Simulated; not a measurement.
# Rb2PdC2 (P1): convergence with wavefunction cutoff

Aim: find how far wavefunction cutoff must go before the results for Rb2PdC2 settle, at PBEsol. This setting moves, with any that are tied to it; all else stays.

All numbers are computed with an electronic-structure code; they aren't measurements. Logs are shortened: lines on timing, memory, paths and dates and some standing lists are left out, and cuts for length are marked.

**1. The cell of the first run**

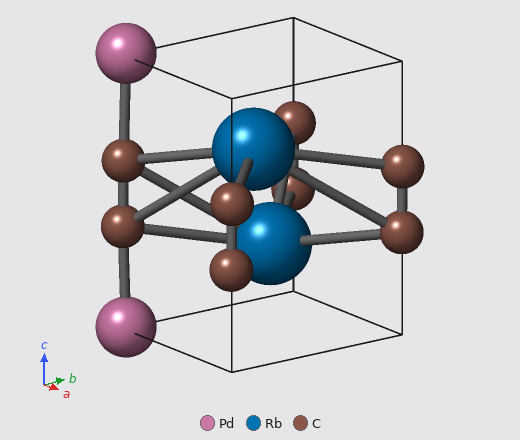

The structure, seen slightly off an axis (palladium pink, rubidium blue, carbon brown).

The cell isn't the ideal one: atoms moved at random, drawn with an rms of 0.05 Å.

**2. With wavefunction cutoff 200 eV**

File input.yaml:

```yaml
crystal:
  lattice:
    - [5.3581, 0.0, 0.0]
    - [-2.67905, 4.640250716, 0.0]
    - [0.0, 0.0, 5.2888]
  atoms:
    - { symbol: Pd, position: [0.008775, 0.011818, 0.006537] }
    - { symbol: Rb, position: [0.666603, 0.340659, 0.715667] }
    - { symbol: Rb, position: [0.328893, 0.655143, 0.273526] }
    - { symbol: C, position: [0.004074, -4.5e-05, 0.615299] }
    - { symbol: C, position: [-0.000891, -0.001415, 0.374574] }
hamiltonian:
  xc: pbesol
  pseudopotentials: { kind: paw }
kpoints:
  mp_grid: { grid: [4, 4, 4] }
scf:
  occupations: { method: gaussian, width: 0.1 }
output:
  forces: true
  stress: true
  eigenvalues: true
basis:
  ecutwfc: "200 eV"
```

Potentials or basis: built-in PAW.

Launch:

```bash
dft run input.yaml --threads 2 --pin off --max-ram 5632MiB --backend cpu --events-out ev --progress --plain --runs-dir out
```

Log:

```text
Warning: basis.ecutwfc = 200 eV is below the records' recommended 420 eV, and the density's cutoff is lower with it unless basis.ecutrho_ratio is high enough to keep the records' density cutoff: compare with a run at a higher cutoff
Warning: RAYON_NUM_THREADS=2 ignored (pool sized by the plan → 2); use --threads N
Engine: dft, aarch64-unknown-linux-gnu
Pseudopotentials: kind: paw
Pseudopotential: Pd, paw, valence charge 18, recommended cutoff 420 eV (normal), Pd.paw
Pseudopotential: Rb, paw, valence charge 9, recommended cutoff 420 eV (normal), Rb.paw
Pseudopotential: C, paw, valence charge 4, recommended cutoff 420 eV (normal), C.paw
Functional definition: PBEsol
  exchange = pbesol_x
  correlation = pbesol_c
Crystal: 5 atoms, lattice volume = 131.495 Å³
Basis set: ecut = 200 eV, 853 PW (Γ), exchange–correlation on 50×50×50 points (8 copies of the dense FFT grid, shifted against one another)
Bands: 27, of which v1, the nominal top of the filled ones, is band 22 counted from 1 (21 counted from 0)
Symmetry: 1 space group operations
Space group: P1 (ITA 1), of the structure as read, at distance tolerance 5.1e-5 Å
k-points: 36 of 64 (time reversal used)
Non-local potential: Pd, projectors of the file, l = 0: 2, l = 1: 2, l = 2: 2, l = 3: 1
Non-local potential: Rb, projectors of the file, l = 0: 3, l = 1: 2, l = 2: 2
Non-local potential: C, projectors of the file, l = 0: 2, l = 1: 2, l = 2: 1
PAW form: soft (Blöchl's): semilocal exchange-correlation on the pseudo side does not see the compensation charge
PAW frozen core: Pd, regenerated for the run's functional, and the local potential with it (the file was generated under x = pbe(κ = 0.804, μ = 0.2195149727645171), c = pbe(β = 0.06672455060314922))
PAW frozen core: Rb, regenerated for the run's functional, and the local potential with it (the file was generated under x = pbe(κ = 0.804, μ = 0.2195149727645171), c = pbe(β = 0.06672455060314922))
PAW frozen core: C, regenerated for the run's functional, and the local potential with it (the file was generated under x = pbe(κ = 0.804, μ = 0.2195149727645171), c = pbe(β = 0.06672455060314922))
PAW one-centre angular grid: Pd, 590 points (default); XC on 64 Gauss nodes
PAW one-centre angular grid: Rb, 110 points (default); XC on 64 Gauss nodes
PAW one-centre angular grid: C, 110 points (default); XC on 64 Gauss nodes
Initial density: superposition of atomic densities (neutral atoms: chi_scale 0, normalization atom), corrected by the library's trained network
Initial wavefunctions: pseudopotential atomic-orbital guess
Functional: x = pbesol(κ = 0.804, μ = 0.12345679012345678), c = pbesol(β = 0.046)
SCF iter   1: F=—  HF=-13820.364863 eV  |F-HF|=—  |Δ(HF+E_count)|=         —  Δρ=7.36e-2  dr2=5.13e0  ethr=1.77e-3  ⟨swp⟩=5.8  Hψ=4075  notcnv=0
preconditioner: auto → Resta (q_TF=auto, 2.273 Å⁻¹)  ε∞=4.4  [insulator: Δε(μ)=0.706 eV  Ē_g=9.892 eV  σ=0.100 eV  W_gap=1.00  n_scr=20 (ndim 8)  ℏωp=18.3 eV  f_vac=0.123  D(μ)=0.00/eV (n_scr^D=0)  ε∞_Penn≈4.4]
SCF iter   2: F=—  HF=-13819.079006 eV  |F-HF|=—  |Δ(HF+E_count)|=    1.29e0  Δρ=2.73e-2  dr2=1.17e0  ethr=1.77e-3  ⟨swp⟩=2.6  Hψ=2223  notcnv=0  defer=33
SCF iter   3: F=—  HF=-13818.874433 eV  |F-HF|=—  |Δ(HF+E_count)|=   2.05e-1  Δρ=1.38e-2  dr2=1.07e-1  ethr=1.77e-3  ⟨swp⟩=2.0  Hψ=1663  notcnv=0  defer=36
SCF iter   4: F=—  HF=-13818.844486 eV  |F-HF|=—  |Δ(HF+E_count)|=   2.99e-2  Δρ=1.73e-3  dr2=1.43e-3  ethr=2.44e-4  ⟨swp⟩=2.0  Hψ=1840  notcnv=0
automatic band count: iteration 4 solves 26 bands in place of 27: the levels show a gap, and the empty bands left out lie too high to hold charge; the band table lists the bands solved (type scf.n_extra_bands for more)
SCF iter   5: F=—  HF=-13818.844533 eV  |F-HF|=—  |Δ(HF+E_count)|=   4.67e-5  Δρ=3.47e-4  dr2=1.36e-4  ethr=3.26e-6  ⟨swp⟩=2.0  Hψ=1728  notcnv=0
SCF iter   6: F=—  HF=-13818.844548 eV  |F-HF|=—  |Δ(HF+E_count)|=   1.49e-5  Δρ=1.59e-4  dr2=5.45e-5  ethr=3.09e-7  ⟨swp⟩=2.0  Hψ=1500  notcnv=0
SCF iter   7: F=—  HF=-13818.843044 eV  |F-HF|=—  |Δ(HF+E_count)|=   1.50e-3  Δρ=4.22e-5  dr2=4.25e-6  ethr=1.24e-7  ⟨swp⟩=2.0  Hψ=1510  notcnv=0
SCF iter   8: F=—  HF=-13818.843046 eV  |F-HF|=—  |Δ(HF+E_count)|=   1.70e-6  Δρ=1.45e-5  dr2=2.65e-7  ethr=9.67e-9  ⟨swp⟩=2.0  Hψ=1512  notcnv=0
SCF iter   9: F=-13818.843046 eV  HF=-13818.843046 eV  |F-HF|=2.97e-8  |Δ(HF+E_count)|=   1.68e-7  Δρ=4.71e-6  dr2=2.86e-8  ethr=2.27e-10  ⟨swp⟩=5.8  Hψ=3887  notcnv=0
SCF 1 converged in 9 iterations: F = -13818.843046 eV  dr2 = 2.86e-8
SCF converged after 9 iterations
Free energy (F): -13818.843046 eV
Harris-Foulkes:  -13818.843046 eV  (|F-HF|=2.97e-8)
Internal energy: -13818.843046 eV  (E = F + TS)
E sigma→0 (E₀):  -13818.843046 eV
Fermi energy:    6.085401 eV
--- Per-component energies (eV) ---
  E_band       = -545.837584
  E_kinetic    = 1107.311465
  E_local      = -4918.276848  (includes V_loc(G=0)·N_el)
  E_nonlocal   = 579.046850
  E_hartree    = 1853.060992
  E_xc         = -528.505754
  E_vxc        = -611.340340  (∫ρ·V_xc dr)
  E_paw        = -8999.694507  (= ΣΔE_a)
  E_vpaw       = -408.706745  (= ΣTr[D̂ρ^β])
  E_aug_tail   = 0.011974  (compensation charges beyond the density's cutoff)
  E_ewald      = -2912.389285
  E_core_change = 0.592067  (= ΣΔE_core)
  E_smearing   = -0.000000  (= −TS)
  E_closure    = -0.000000  (closes the sum)
  Σ components = -13818.843046   (vs F -13818.843046, Δ=0.00e0)
--- Forces (eV/Å), atoms counted from 1 ---
  atom   1  Pd    -0.02690553    -0.31372290    -1.86934438
  atom   2  Rb     0.05867605    -0.06697277     0.09025306
  atom   3  Rb    -0.01820941     0.14136791    -0.05551914
  atom   4  C     -0.07041528     0.16022500     0.84348707
  atom   5  C      0.05685638     0.07910730     0.99089492
  max |Σ_I F_I| component: 2.28e-4 eV/Å
--- Stress (GPa, compression-positive) ---
       -1.552781       0.052181       0.013205
        0.052181      -1.390780      -0.106671
        0.013205      -0.106671       0.429927
  P = ⅓ Tr σ = -0.8379 GPa (-8.379 kbar)
--- Band table (eV; the first three rows and the last of 36) ---
  k-point 0: bands = ["-80.4845", "-45.6099", "-45.1033", "-45.0938", "-21.4295", "-21.3510", "-8.0313", "-5.7577", "-5.6528", "-5.6053", "-5.4073", "-5.3931", "-5.3697", "0.0132", "0.5395", "2.9082", "2.9221", "3.2712", "3.2824", "4.0230", "4.0563", "4.0612", "9.0723", "9.2213", "10.2844", "10.3615"]
  k-point 1: bands = ["-80.4838", "-45.6014", "-45.0781", "-45.0687", "-21.4224", "-21.3563", "-7.9894", "-5.7220", "-5.6164", "-5.5758", "-5.4713", "-5.4239", "-5.4034", "-1.2414", "2.1915", "2.3112", "2.3413", "4.0464", "4.0498", "4.0664", "4.3867", "4.3938", "8.7438", "8.8229", "9.0027", "9.6812"]
  k-point 2: bands = ["-80.4852", "-45.6894", "-45.1055", "-45.0961", "-21.4147", "-21.3666", "-7.9409", "-5.6246", "-5.6116", "-5.5645", "-5.5314", "-5.4656", "-5.4552", "-1.8723", "1.9618", "1.9659", "3.5049", "4.0349", "4.0376", "4.0736", "5.0756", "5.0886", "7.7664", "7.8028", "9.0330", "9.6371"]
  k-point 35: bands = ["-80.4853", "-45.6676", "-45.1413", "-45.0541", "-21.4003", "-21.3771", "-8.0158", "-5.8356", "-5.7336", "-5.6103", "-5.4243", "-5.3602", "-5.3111", "-1.7411", "1.9115", "2.1469", "3.6178", "4.0348", "4.0480", "4.3982", "5.1422", "5.1998", "6.9283", "8.2489", "9.9778", "10.0299"]
```

It took 2.1 s on 2 threads of Arm Neoverse V2, shared host; peak memory 0.33 GiB.

Results:

```
Free energy            : -13818.8430 eV
Pressure               : -0.8 GPa
Largest force          : 1.896 eV/Å
Band gap on the k mesh : 1.69 eV, indirect (least direct gap 1.73 eV)
```

**3. With wavefunction cutoff 250 eV**

Edit input.yaml of step 2 so:

```diff
@@ -23,2 +23,2 @@
 basis:
-  ecutwfc: "200 eV"
+  ecutwfc: "250 eV"
```

Potentials or basis: built-in PAW.

Launch:

```bash
dft run input.yaml --threads 2 --pin off --max-ram 5632MiB --backend cpu --events-out ev --progress --plain --runs-dir out
```

Wall time 2.7 s (2 threads of Arm Neoverse V2, shared host); peak memory 0.36 GiB.

What came out:

* Free energy: -13830.7021 eV
* Pressure: -0.7 GPa
* Largest force: 1.215 eV/Å
* Band gap on the k mesh: 1.55 eV, indirect (least direct gap 1.56 eV)

**4. With wavefunction cutoff 300 eV**

Edit input.yaml of step 3 so:

```diff
@@ -23,2 +23,2 @@
 basis:
-  ecutwfc: "250 eV"
+  ecutwfc: "300 eV"
```

Launch:

```bash
dft run input.yaml --threads 2 --pin off --max-ram 5632MiB --backend cpu --events-out ev --progress --plain --runs-dir out
```

Run time: 3.5 s. Hardware: 2 threads of Arm Neoverse V2, shared host; peak memory 0.32 GiB.

Results:

| Quantity | Value |
| --- | --- |
| Free energy | -13833.0548 eV |
| Pressure | -0.7 GPa |
| Largest force | 1.150 eV/Å |
| Band gap on the k mesh | 1.53 eV, direct |

**5. With wavefunction cutoff 350 eV**

Edit input.yaml of step 4 so:

```diff
@@ -23,2 +23,2 @@
 basis:
-  ecutwfc: "300 eV"
+  ecutwfc: "350 eV"
```

Launch:

```bash
dft run input.yaml --threads 2 --pin off --max-ram 5632MiB --backend cpu --events-out ev --progress --plain --runs-dir out
```

Run time: 4.1 s. Hardware: 2 threads of Arm Neoverse V2, shared host; peak memory 0.36 GiB.

Results:

| Property | Result |
| --- | --- |
| Free energy | -13833.4715 eV |
| Pressure | -0.8 GPa |
| Largest force | 1.180 eV/Å |
| Band gap on the k mesh | 1.52 eV, direct |

**6. With wavefunction cutoff 400 eV**

Edit input.yaml of step 5 so:

```diff
@@ -23,2 +23,2 @@
 basis:
-  ecutwfc: "350 eV"
+  ecutwfc: "400 eV"
```

Potentials or basis: built-in PAW.

Launch:

```bash
dft run input.yaml --threads 2 --pin off --max-ram 5632MiB --backend cpu --events-out ev --progress --plain --runs-dir out
```

Wall time 4.5 s (2 threads of Arm Neoverse V2, shared host); peak memory 0.37 GiB.

Results (log left out):

| Property | Result |
| --- | --- |
| Free energy | -13833.5395 eV |
| Pressure | -0.8 GPa |
| Largest force | 1.187 eV/Å |
| Band gap on the k mesh | 1.52 eV, direct |

**7. With wavefunction cutoff 450 eV**

Edit input.yaml of step 6 so:

```diff
@@ -23,2 +23,2 @@
 basis:
-  ecutwfc: "400 eV"
+  ecutwfc: "450 eV"
```

Launch:

```bash
dft run input.yaml --threads 2 --pin off --max-ram 5632MiB --backend cpu --events-out ev --progress --plain --runs-dir out
```

It took 5.6 s on 2 threads of Arm Neoverse V2, shared host; peak memory 0.4 GiB.

It converged, with:

- Free energy: -13833.5516 eV
- Pressure: -0.8 GPa
- Largest force: 1.188 eV/Å
- Band gap on the k mesh: 1.52 eV, direct

**8. With wavefunction cutoff 500 eV**

Edit input.yaml of step 7 so:

```diff
@@ -23,2 +23,2 @@
 basis:
-  ecutwfc: "450 eV"
+  ecutwfc: "500 eV"
```

Launch:

```bash
dft run input.yaml --threads 2 --pin off --max-ram 5632MiB --backend cpu --events-out ev --progress --plain --runs-dir out
```

It took 6.5 s on 2 threads of Arm Neoverse V2, shared host; peak memory 0.42 GiB.

Results (log left out):

| Quantity | Value |
| --- | --- |
| Free energy | -13833.5541 eV |
| Pressure | -0.8 GPa |
| Largest force | 1.188 eV/Å |
| Band gap on the k mesh | 1.52 eV, direct |

**9. With wavefunction cutoff 600 eV**

Edit input.yaml of step 8 so:

```diff
@@ -23,2 +23,2 @@
 basis:
-  ecutwfc: "500 eV"
+  ecutwfc: "600 eV"
```

Potentials or basis: built-in PAW.

Launch:

```bash
dft run input.yaml --threads 2 --pin off --max-ram 5632MiB --backend cpu --events-out ev --progress --plain --runs-dir out
```

It took 7.1 s on 2 threads of Arm Neoverse V2, shared host; peak memory 0.49 GiB.

The run converged. Its results:

* Free energy: -13833.5553 eV
* Pressure: -0.8 GPa
* Largest force: 1.188 eV/Å
* Band gap on the k mesh: 1.52 eV, direct

**10. With wavefunction cutoff 800 eV**

Edit input.yaml of step 9 so:

```diff
@@ -23,2 +23,2 @@
 basis:
-  ecutwfc: "600 eV"
+  ecutwfc: "800 eV"
```

Launch:

```bash
dft run input.yaml --threads 2 --pin off --max-ram 5632MiB --backend cpu --events-out ev --progress --plain --runs-dir out
```

Wall time 11 s (2 threads of Arm Neoverse V2, shared host); peak memory 0.6 GiB.

Results (log left out):

- Free energy: -13833.5569 eV
- Pressure: -0.8 GPa
- Largest force: 1.188 eV/Å
- Band gap on the k mesh: 1.52 eV, direct

**11. Summary**

```tsv
wavefunction cutoff	energy less the tightest run, at zero smearing (meV/atom)	pressure (GPa)	largest force (eV/Å)	gap on the mesh (eV)	SCF cycles	CPU time (s)	peak memory (GiB)
200 eV	2942.77	-0.84	1.896	1.692	9	4.1	0.33
250 eV	570.95	-0.74	1.215	1.545	9	5.2	0.36
300 eV	100.41	-0.69	1.150	1.530	8	6.7	0.32
350 eV	17.08	-0.79	1.180	1.520	8	8	0.36
400 eV	3.46	-0.82	1.187	1.518	8	8.8	0.37
450 eV	1.06	-0.83	1.188	1.518	8	11	0.4
500 eV	0.56	-0.83	1.188	1.518	8	13	0.42
600 eV	0.32	-0.83	1.188	1.518	8	14	0.49
800 eV	0.00	-0.83	1.188	1.518	8	22	0.6
```

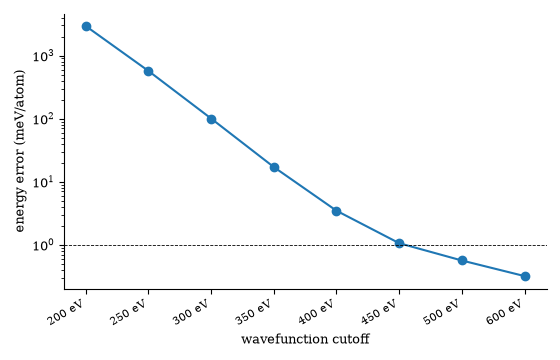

Size of the energy error against the tightest run, which is left out; errors under 0.01 meV/atom are drawn at 0.01, and the dashed line marks 1 meV/atom.

Against the tightest run, the energy stays within 1 meV/atom from 500 eV on; the pressure stays within 0.1 GPa from 350 eV on; the largest force stays within 0.005 eV/Å from 400 eV on; the gap on the mesh stays within 0.01 eV from 350 eV on. The tightest run that finished is the yardstick and may itself not be fully converged.

Caveats: the PAW data sets come from PBE, with cores solved anew for the run's functional, which leaves a small shift of forces and pressure.
